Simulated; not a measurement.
Si8O (slab)

```
Si O
1.0
     3.81552    0.00000    0.00000
     0.00000    6.31294    0.00000
     0.00000    0.00000   21.23187
Si O
8 1
Direct
  0.00000 0.93690 0.18840
  0.00000 0.56310 0.18840
  0.50000 0.43690 0.24027
  0.50000 0.06310 0.24027
  0.50000 0.93327 0.34466
  0.50000 0.56673 0.34466
  0.00000 0.42663 0.38771
  0.00000 0.07337 0.38771
  0.50000 0.92663 0.49133
```

A point of a scan over the structure, not its minimum; not relaxed (largest force 1.2 eV/Å); PAW files of the earlier set (soft_1); spin-polarised.

All numbers below come from DFT PBE+D3(BJ), scalar-relativistic, plane waves, PAW.

Core electrons are frozen (PAW), and the valence fields are smoothed inside the atomic spheres.

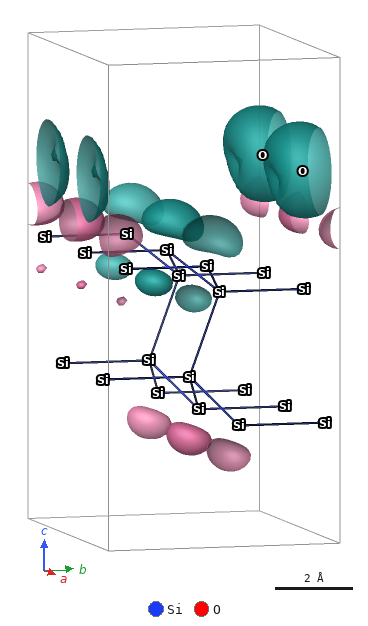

Figure 1. Isosurfaces of the magnetisation density (up minus down) at +0.02 (teal) and −0.02 e/Å³ (pink), seen slightly off an axis. Sticks mark near contacts.

Question: Which atoms carry the moments, and with what signs?

Answer: The largest spin moments sit on O: +1.5 μB in one cell of 9 atoms, with smaller moments on other sites: Si (up to +0.05 μB): a single local moment. The cell of the calculation (9 atoms) carries 1.5 μB of net spin moment.

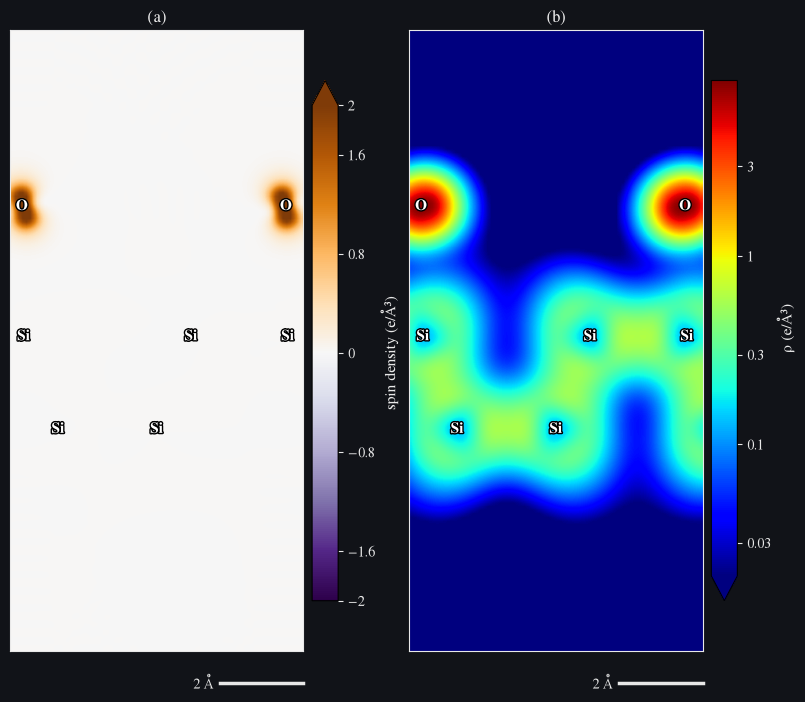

Figure 2. (a) spin density (up minus down); (b) valence pseudo-density on the (100) plane of the calculation cell, a cut from vacuum to vacuum.

Question: What does the map show?

Answer: Atoms in the plane: Si and O.
Si–Si (2.31 Å): ρ at the midpoint is about 0.61 e/Å³.
Si–Si (2.36 Å): ρ is about 0.57 e/Å³ halfway.
Si–O (3.11 Å): ρ is about 0.09 e/Å³ halfway.
The density dies away to nearly zero in the vacuum.

Question: Does the calculation give a band gap?

Answer: It is metallic or semimetallic at this level of theory: no gap opens.

Timing: the PBE+D3(BJ) single point behind this (9 atoms in its input) took 35 s of wall time on one thread of Intel Xeon 6975P-C (Granite Rapids), with a peak memory of 0.74 GiB. Launch command: `dft run input.yaml --threads 1 --pin off --max-ram 3072MiB --backend cpu --events-out ev --progress --plain --runs-dir out`. The host was shared with other jobs. The program was a development build.
